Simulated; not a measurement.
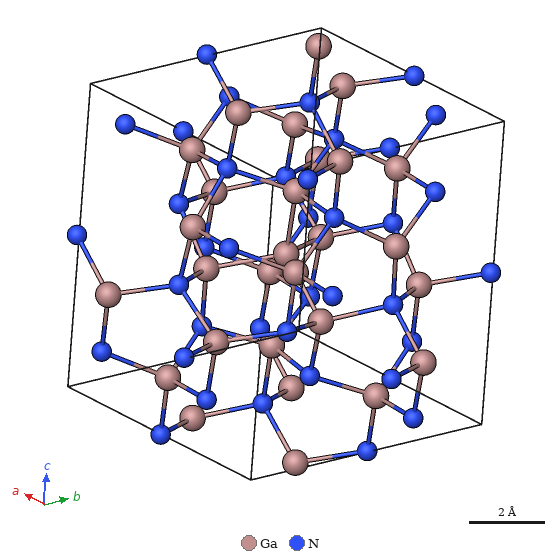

View from a general direction, drawn as a ball-and-stick model. The edges of the supercell are marked. The host is GaN, in a cell of 48 sites, and the cell carries a charge of -2.

Q: How does this supercell depart from the perfect host?

A: Gallium on a nitrogen site (an antisite). It is bonded to four Ga in a tetrahedral arrangement at about 2.2 Å.

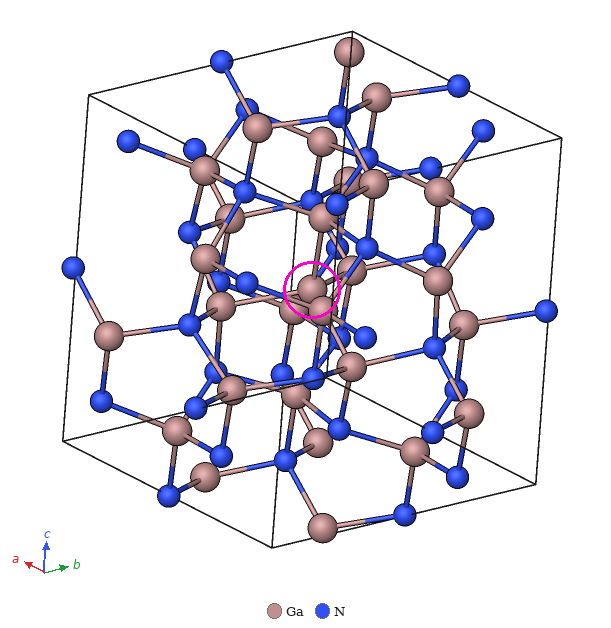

The same cell with a ring at the defect's site.

The atoms were relaxed in the host's cell with the program, DFT PBE, scalar-relativistic, plane waves, PAW.

A run of the PBE relaxation behind this needed 27 s (wall time) on 4 threads of Intel Xeon Platinum 8488C (Sapphire Rapids). Shared machine; development build.
